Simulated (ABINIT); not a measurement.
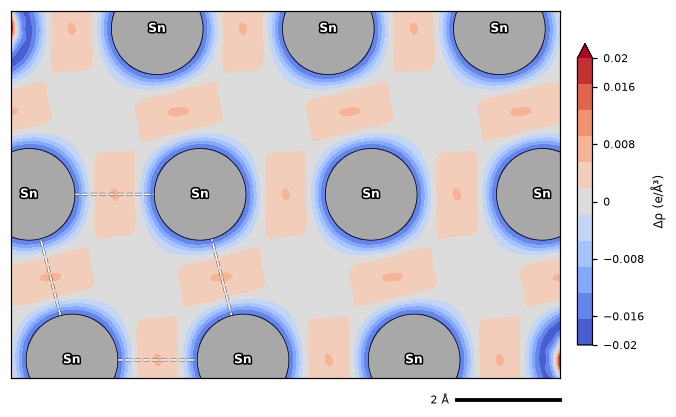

Sn. Difference of the valence pseudo-densities of two functionals at the same geometry, on the (010) plane of the calculation cell: one of LDA and r2SCAN less the other.

Space group I4/mmm; a cell that goes back to a database of computed crystals (as listed there, or changed since), not necessarily the ambient phase.

Both computed with ABINIT (plane waves, PAW), on the same k-point mesh. Grey discs cover the atomic cores.

Q: Which was subtracted from which, and what does the map show?

A: It is r2SCAN less LDA. Against LDA, r2SCAN gives less density around Sn (−0.010 e/Å³ on average at 1.0 Å from the nucleus) and a change of +0.006 e/Å³ at the midpoint of Sn–Sn.

Wall time of the runs: LDA single point, 28 s; r2SCAN single point, 1.9 min. They ran on one thread of Arm Neoverse V1. Launch command: `abinit run.abi > log 2>&1`. This isn't a like-for-like benchmark. The hosts were shared, so the times are rough.
